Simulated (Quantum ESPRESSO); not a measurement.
Projected density-of-states run of As (part 2 of 2)

Continued. System: As (R-3m, 2 atoms in the cell). Method: Kohn-Sham DFT of a periodic cell, HCTH, SSSP 1.3 efficiency PBE, no spin polarisation (Quantum ESPRESSO 7.5); cutoff 748.31 eV, 9×9×9 k-mesh, fermi-dirac of 0.1 eV. The structure derives from an entry of the Crystallography Open Database. The geometry was changed: volume scaled by 0.8.

## Output, continued
```
    -5.6803   3.4287   7.2536   7.2957   8.9107  12.1899  13.2476  14.7722
    16.8967  18.2072

          k =-0.1220-0.0704 0.2177 (  1614 PWs)   bands (ev):

    -5.8904   3.1814   7.1760   7.6256  10.6007  12.4047  13.3163  14.4259
    17.2647  18.8383

          k =-0.1220-0.2113 0.2612 (  1597 PWs)   bands (ev):

    -5.3723   2.4122   5.6793   7.3426  10.1187  13.0510  13.4159  15.0196
    17.1920  19.2227

          k =-0.1220-0.3522 0.3048 (  1603 PWs)   bands (ev):

    -4.4840   1.0570   4.8834   6.5588   9.9159  12.5065  14.0973  15.6371
    16.8168  20.9659

          k =-0.1220 0.7749-0.0435 (  1595 PWs)   bands (ev):

    -3.3125  -0.6180   5.0539   5.8397   9.7313  11.9023  14.5364  14.5948
    18.7267  19.9328

          k =-0.1220 0.6340 0.0000 (  1603 PWs)   bands (ev):

    -2.9028  -1.1241   5.4360   5.8397   9.2899  11.8204  13.6243  14.5927
    18.0359  21.9632

          k =-0.1220 0.4931 0.0435 (  1613 PWs)   bands (ev):

    -4.0725   0.4651   5.4548   7.0361   8.4806  12.2588  13.0946  14.3034
    17.6002  20.5577

          k =-0.1220 0.3522 0.0871 (  1605 PWs)   bands (ev):

    -5.0891   2.2572   5.9590   7.5106   8.5126  12.4190  13.4901  14.3749
    16.6485  19.5574

          k =-0.2440-0.1409 0.3048 (  1600 PWs)   bands (ev):

    -5.0304   2.1468   5.2347   6.6970   8.5823  13.0531  15.1784  15.6137
    17.6464  21.0869

          k =-0.2440-0.2818 0.3483 (  1598 PWs)   bands (ev):

    -4.3290   1.4612   4.3416   5.7132   8.3698  13.3794  15.1867  16.6636
    17.7997  21.7858

          k =-0.2440 0.8454 0.0000 (  1598 PWs)   bands (ev):

    -3.3233   0.1873   4.0789   4.7480   8.6221  13.7150  15.4509  16.7031
    17.2356  20.8842

          k =-0.2440 0.7045 0.0435 (  1599 PWs)   bands (ev):

    -2.3053  -1.1056   3.8126   5.0805   8.8150  12.6876  15.5319  16.4987
    18.0864  19.9519

          k =-0.2440 0.5636 0.0871 (  1608 PWs)   bands (ev):

    -3.0295  -0.4600   3.9860   6.2126   8.6422  11.9744  14.5553  15.8967
    18.4113  21.2520

          k =-0.2440 0.4227 0.1306 (  1608 PWs)   bands (ev):

    -4.1263   0.6676   4.9716   7.6805   7.8139  12.3538  13.6311  15.4253
    16.6102  20.4055

          k =-0.3661-0.2113 0.3919 (  1588 PWs)   bands (ev):

    -3.8504   1.2419   3.5505   6.0081   6.9734  12.4370  16.7306  18.4075
    18.6980  22.5085

          k =-0.3661 0.9158 0.0435 (  1602 PWs)   bands (ev):

    -3.1192   0.4471   3.3104   4.9797   7.3412  12.9616  16.0314  18.6344
    19.1743  22.2072

          k =-0.3661 0.7749 0.0871 (  1602 PWs)   bands (ev):

    -2.2857  -0.6146   3.1398   4.7852   7.8498  13.8855  15.2557  17.6496
    18.7668  20.6263

          k =-0.3661 0.6340 0.1306 (  1604 PWs)   bands (ev):

    -1.7858  -1.5594   3.3751   5.7668   8.1842  12.2683  16.1410  17.6447
    18.2447  18.9650

          k =-0.3661 0.4931 0.1742 (  1603 PWs)   bands (ev):

    -2.8790  -0.9972   4.5094   7.3511   7.8720  11.5603  14.5462  15.5032
    18.5953  21.0385

          k = 0.6101 0.3522-0.3048 (  1604 PWs)   bands (ev):

    -2.8446   0.0810   3.3948   5.7199   6.2010  12.0582  17.0214  18.8642
    19.9501  23.3239

          k = 0.6101 0.2113-0.2612 (  1604 PWs)   bands (ev):

    -2.7485  -0.1491   3.6869   5.0801   6.9135  12.8108  15.5686  18.6026
    19.0128  22.4329

          k = 0.6101 0.0704-0.2177 (  1604 PWs)   bands (ev):

    -2.8365  -0.3773   3.7030   5.7866   7.5623  13.1243  15.1645  17.0507
    17.6502  21.6881

          k = 0.4881 0.2818-0.2177 (  1603 PWs)   bands (ev):

    -3.3918   0.3759   4.6459   5.8721   6.1437  12.0691  16.3680  17.2413
    18.0585  22.9697

          k = 0.4881 0.1409-0.1742 (  1607 PWs)   bands (ev):

    -3.9013   0.8156   4.8263   6.2713   7.0112  12.9507  14.7141  15.5806
    17.9593  21.7676

          k = 0.3661 0.2113-0.1306 (  1609 PWs)   bands (ev):

    -4.6724   1.7479   6.2260   6.4360   7.2973  12.3537  14.1087  15.5032
    17.2403  21.0834

          k =-0.0000-0.0000 0.2612 (  1608 PWs)   bands (ev):

    -5.9229   2.5225   8.3660   8.3660  10.4405  12.8883  12.8883  13.1137
    18.0016  18.7581

          k =-0.0000-0.1409 0.3048 (  1607 PWs)   bands (ev):

    -5.5661   1.9395   6.5655   8.5308  11.6504  12.0137  12.2031  14.5221
    18.3396  18.3790

          k =-0.0000-0.2818 0.3483 (  1591 PWs)   bands (ev):

    -4.8351   1.2559   4.7350   7.8815  10.6394  12.5009  12.6911  16.2285
    18.1774  18.9406

          k =-0.0000 0.8454 0.0000 (  1599 PWs)   bands (ev):

    -3.7841   0.0196   4.1146   7.0911   9.4342  13.0334  13.0648  16.2517
    19.1790  19.8232

          k =-0.0000 0.7045 0.0435 (  1605 PWs)   bands (ev):

    -2.8299  -1.1104   4.5649   6.5309   8.3824  12.9884  13.7243  15.2892
    17.4980  22.4024

          k =-0.0000 0.5636 0.0871 (  1609 PWs)   bands (ev):

    -3.5777  -0.0990   5.6187   6.3051   7.4033  12.5951  14.5543  14.5605
    16.9016  23.8518

          k =-0.1220-0.0704 0.3483 (  1601 PWs)   bands (ev):

    -5.3811   1.4377   7.1742   7.5778  10.4241  12.7688  13.6216  13.9172
    17.5929  19.8456

          k =-0.1220-0.2113 0.3919 (  1593 PWs)   bands (ev):

    -4.8299   1.0609   5.3110   7.0378  10.2622  12.5168  14.5380  15.1177
    18.0540  20.6719

          k =-0.1220 0.9158 0.0435 (  1586 PWs)   bands (ev):

    -3.9518   0.4995   3.9070   5.9998  10.3083  12.0772  15.2094  16.6338
    18.3121  20.0906

          k =-0.1220 0.7749 0.0871 (  1598 PWs)   bands (ev):

    -2.9122  -0.5522   3.7942   5.2406   9.4382  12.3897  15.0640  17.1052
    18.3083  19.5077

          k =-0.1220 0.6340 0.1306 (  1606 PWs)   bands (ev):

    -2.8555  -0.5764   4.4881   5.0631   8.2532  12.8153  14.3976  16.2997
    18.3241  22.0688

          k =-0.2440-0.1409 0.4354 (  1589 PWs)   bands (ev):

    -4.4788   0.8346   4.8333   6.7241   8.6098  13.6859  14.7892  16.2016
    17.8331  22.8861

          k =-0.2440 0.9863 0.0871 (  1588 PWs)   bands (ev):

    -3.8173   0.6087   3.7773   5.4311   9.0874  13.3767  14.9034  17.4565
    18.7835  21.2115

          k =-0.2440 0.8454 0.1306 (  1591 PWs)   bands (ev):

    -2.9302  -0.0239   3.5329   4.0934   9.6607  12.7040  15.9816  16.8363
    19.0129  20.2295

          k =-0.2440 0.7045 0.1742 (  1592 PWs)   bands (ev):

    -2.1946  -0.8586   3.4869   4.3092   9.0477  12.4827  15.7237  17.8224
    18.7237  19.5749

          k = 0.7321 0.4227-0.2612 (  1598 PWs)   bands (ev):

    -3.4177   0.4122   3.0793   6.1711   7.5884  13.1942  15.6182  18.3407
    18.9980  22.2798

          k = 0.7321 0.2818-0.2177 (  1608 PWs)   bands (ev):

    -2.8308  -0.1319   3.1740   4.8886   8.4354  13.2501  14.8881  18.7402
    19.1173  20.4974

          k = 0.6101 0.3522-0.1742 (  1607 PWs)   bands (ev):

    -2.7450  -0.5312   3.5788   6.0290   7.2165  12.7924  15.3720  17.6923
    17.9849  22.6466

          k =-0.0000-0.0000 0.3919 (  1610 PWs)   bands (ev):

    -5.3674   0.8148   8.4456   8.4456  10.9367  12.0403  12.0403  13.5453
    18.5394  20.0580

          k =-0.0000-0.1409 0.4354 (  1599 PWs)   bands (ev):

    -4.9964   0.4724   6.5445   8.3612  11.0993  11.9227  12.4825  14.8429
    18.8836  19.6158

          k = 0.0000 0.9863 0.0871 (  1586 PWs)   bands (ev):

    -4.3000   0.3339   4.3884   7.4261   9.7204  13.0394  13.7997  16.6983
    19.3035  19.9989

          k = 0.0000 0.8454 0.1306 (  1598 PWs)   bands (ev):

    -3.3765  -0.0344   3.2424   6.5655   8.4257  13.7618  14.2751  18.0170
    18.4561  20.2782

          k =-0.1220-0.0704 0.4789 (  1601 PWs)   bands (ev):

    -4.8278   0.1310   6.9880   7.7189  10.2582  12.7945  12.8412  14.6150
    18.2908  21.5061

          k =-0.1220 1.0567 0.1306 (  1586 PWs)   bands (ev):

    -4.3492   0.1028   5.2247   6.7130  10.6055  11.8845  15.1405  15.6010
    18.6245  20.5215

          k =-0.1220 0.9158 0.1742 (  1583 PWs)   bands (ev):

    -3.6199   0.1998   3.5959   5.5514   9.8705  12.6436  15.4375  17.2047
    18.9969  19.9504

          k = 0.8542 0.4931-0.2177 (  1590 PWs)   bands (ev):

    -4.1127   0.0874   4.4891   6.9852   9.0260  13.8644  14.1226  16.7685
    18.2413  21.5871

          k =-0.0000-0.0000 0.5225 (  1589 PWs)   bands (ev):

    -4.8716  -0.2709   8.5274   8.5274  11.0551  11.5271  11.5271  13.6298
    19.7085  21.6953

          k = 0.0000 1.1272 0.1742 (  1597 PWs)   bands (ev):

    -4.6228  -0.2709   6.7211   8.0198  10.5126  12.1763  12.7455  14.8837
    19.2615  21.3354

     the Fermi energy is    11.1546 ev

!    total energy              =     -36.67662742 Ry
     estimated scf accuracy    <          4.0E-11 Ry
     smearing contrib. (-TS)   =      -0.00057618 Ry
     internal energy E=F+TS    =     -36.67605124 Ry

     The total energy is F=E-TS. E is the sum of the following terms:
     one-electron contribution =       9.92298687 Ry
     hartree contribution      =       1.12414536 Ry
     xc contribution           =     -19.07620019 Ry
     ewald contribution        =     -28.64698327 Ry

     convergence has been achieved in   8 iterations

     Forces acting on atoms (cartesian axes, Ry/au):

     atom    1 type  1   force =    -0.00000000   -0.00000000    0.08702649
     atom    2 type  1   force =     0.00000000    0.00000000   -0.08702649

     Total force =     0.123074     Total SCF correction =     0.000006

     Computing stress (Cartesian axis) and pressure

          total   stress  (Ry/bohr**3)                   (kbar)     P=      359.45
   0.00262625   0.00000000  -0.00000000          386.33        0.00       -0.00
   0.00000000   0.00262625   0.00000000            0.00      386.33        0.00
  -0.00000000   0.00000000   0.00207802           -0.00        0.00      305.69

=------------------------------------------------------------------------------=
   JOB DONE.
=------------------------------------------------------------------------------=
```

## File projwfc.out
```
This program is part of the open-source Quantum ESPRESSO suite
     for quantum simulation of materials; please cite
         "P. Giannozzi et al., J. Phys.:Condens. Matter 21 395502 (2009);
         "P. Giannozzi et al., J. Phys.:Condens. Matter 29 465901 (2017);
         "P. Giannozzi et al., J. Chem. Phys. 152 154105 (2020);
          URL
     in publications or presentations arising from this work. More details at

     ./tmp/pwscf.save/

     WARNING: libxc functional with ID  162 depends
      on external parameters: check the user_guide of
      QE if you need to modify them or to check their
      default values.

     IMPORTANT: XC functional enforced from input :
     Exchange-correlation= XC-000I-000I-000I-162L-000I-000I
                           (   0   0   0 162   0   0   0)
     Any further DFT definition will be discarded
     Please, verify this is what you really want

     G-vector sticks info
     --------------------
     sticks:   dense  smooth     PW     G-vecs:    dense   smooth      PW
     Sum        1501     745    237                36143    12809    2375

     Using Slab Decomposition

     Optimized tetrahedron method (read from file)
     [opt_tetra]  Optimized tetrahedron method is used.

     Calling projwave ....

  Problem Sizes
  natomwfc =            8
  nbnd     =           10
  nkstot   =          288
  npwx     =         1617
  nkb      =           16

     Atomic states used for projection
     (read from pseudopotential files):

     state #   1: atom   1 (As ), wfc  1 (l=0 m= 1)
     state #   2: atom   1 (As ), wfc  2 (l=1 m= 1)
     state #   3: atom   1 (As ), wfc  2 (l=1 m= 2)
     state #   4: atom   1 (As ), wfc  2 (l=1 m= 3)
     state #   5: atom   2 (As ), wfc  1 (l=0 m= 1)
     state #   6: atom   2 (As ), wfc  2 (l=1 m= 1)
     state #   7: atom   2 (As ), wfc  2 (l=1 m= 2)
     state #   8: atom   2 (As ), wfc  2 (l=1 m= 3)

[... projections at each k point ...]
Lowdin Charges:

     Atom #   1: total charge =   4.9552, s =  1.6834,
     Atom #   1: total charge =   4.9552, p =  3.2718, pz=  1.1915, px=  1.0402, py=  1.0402,
     Atom #   2: total charge =   4.9552, s =  1.6834,
     Atom #   2: total charge =   4.9552, p =  3.2718, pz=  1.1915, px=  1.0402, py=  1.0402,
     Spilling Parameter:   0.0090

=------------------------------------------------------------------------------=
   JOB DONE.
=------------------------------------------------------------------------------=
```

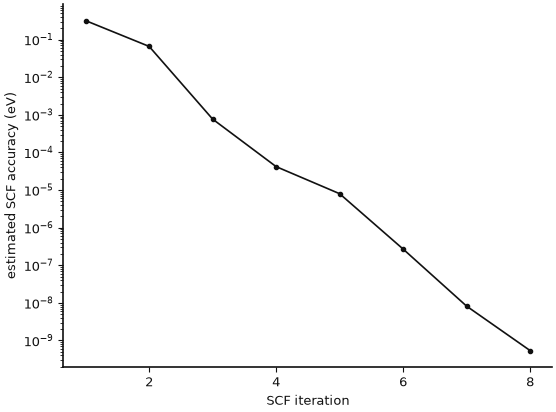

Fig. 1: Convergence of the self-consistent field: estimated SCF accuracy against the iteration. The field takes 8 iterations in all.

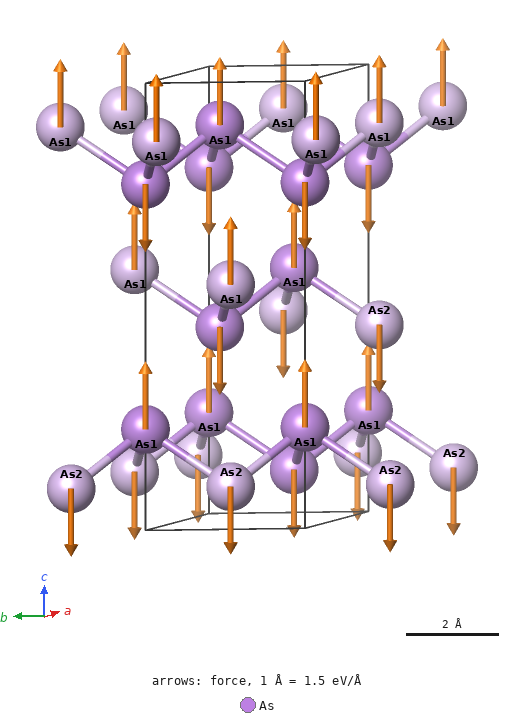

Fig. 2: Forces on the atoms as orange arrows (ball-and-stick view of the cell 3 times as large as that of the calculation, set on its symmetry axes, seen at an oblique angle; neighbours outside the cell are drawn fainter; atoms are numbered from 1 in the order of the input). The largest act on As1, As2 (2.24 eV/Å). The geometry is not a stationary point of this energy.

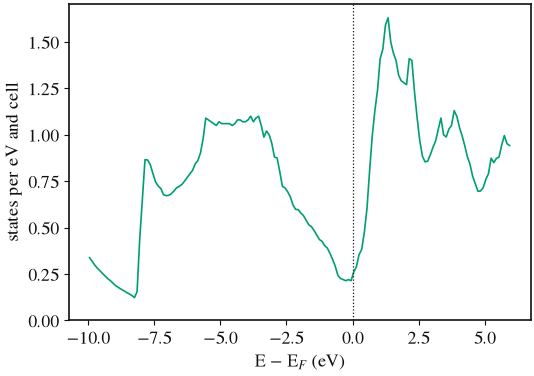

Fig. 3: Density of states from the levels on the mesh of the run, whose fine structure reflects that mesh, with energies from the Fermi level of the run. At the top of the window the curve may fall because the computed bands end.

The run was set up as follows.

## Input
```
&CONTROL
  calculation = 'scf'
  prefix = 'pwscf'
  outdir = './tmp'
  pseudo_dir = './pseudo'
  tprnfor = .true.
  tstress = .true.
  disk_io = 'low'
/
&SYSTEM
  ibrav = 0
  nat = 2
  ntyp = 1
  ecutwfc = 55
  ecutrho = 440
  nbnd = 10
  input_dft = 'XC-000I-000I-162L-000I-000I-000I'
  occupations = 'smearing'
  smearing = 'fd'
  degauss = 0.00734986
/
&ELECTRONS
  conv_thr = 4d-10
  electron_maxstep = 120
  mixing_beta = 0.5
  diago_david_ndim = 3
/
ATOMIC_SPECIES
As    74.9216 As.pbe-n-rrkjus_psl.0.2.UPF
CELL_PARAMETERS angstrom
   1.7459771767    1.0080403929    3.2621661829
  -1.7459771767    1.0080403929    3.2621661829
   0.0000000000   -2.0160807859    3.2621661829
ATOMIC_POSITIONS angstrom
As     0.0000000000    0.0000000000    2.2117486720
As     0.0000000000   -0.0000000001    7.5747498767
K_POINTS automatic
9 9 9 0 0 0
```

## File nscf.in
```
&CONTROL
  calculation = 'nscf'
  prefix = 'pwscf'
  outdir = './tmp'
  pseudo_dir = './pseudo'
  disk_io = 'low'
/
&SYSTEM
  ibrav = 0
  nat = 2
  ntyp = 1
  ecutwfc = 55
  ecutrho = 440
  nbnd = 10
  input_dft = 'XC-000I-000I-162L-000I-000I-000I'
  occupations = 'tetrahedra_opt'
/
&ELECTRONS
  conv_thr = 1d-08
  electron_maxstep = 120
  mixing_beta = 0.5
  diago_david_ndim = 3
/
ATOMIC_SPECIES
As    74.9216 As.pbe-n-rrkjus_psl.0.2.UPF
CELL_PARAMETERS angstrom
   1.7459771767    1.0080403929    3.2621661829
  -1.7459771767    1.0080403929    3.2621661829
   0.0000000000   -2.0160807859    3.2621661829
ATOMIC_POSITIONS angstrom
As     0.0000000000    0.0000000000    2.2117486720
As     0.0000000000   -0.0000000001    7.5747498767
K_POINTS automatic
14 14 14 0 0 0
```

## File projwfc.in
```
&PROJWFC
  prefix = 'pwscf'
  outdir = './tmp'
  filpdos = 'p'
  Emin = -4
  Emax = 21
  DeltaE = 0.05
/
```

Launched with:
```bash
OMP_NUM_THREADS=1 pw.x -in pw.in > pw.out
OMP_NUM_THREADS=1 pw.x -in nscf.in > nscf.out
OMP_NUM_THREADS=1 projwfc.x -in projwfc.in > projwfc.out
```

## Key numbers

```csv
quantity,value
outcome,converged
space group (tolerance 0.01 Å),R-3m (166)
electrons treated,10
free energy,−499.0109 eV
Fermi energy,11.155 eV
gap on the k-point mesh,none (metallic)
pressure,35.95 GPa
largest force (length of the vector),2.238 eV/Å
hardware,"1 thread of Intel Xeon @ 2.80GHz (Skylake/Cascade Lake), 24 GiB of memory available, shared host"
wall time,42 s
peak memory,0.11 GiB
```

## Remarks

Settings noted for this run: diago_david_ndim set to 3. Further notes kept with the run: potentials made for another functional; eigenvalues not converged. Points of doubt noted for this run: potentials made for another functional. The cell is under a pressure of 36 GPa at this level, so it is not at its volume of zero pressure.
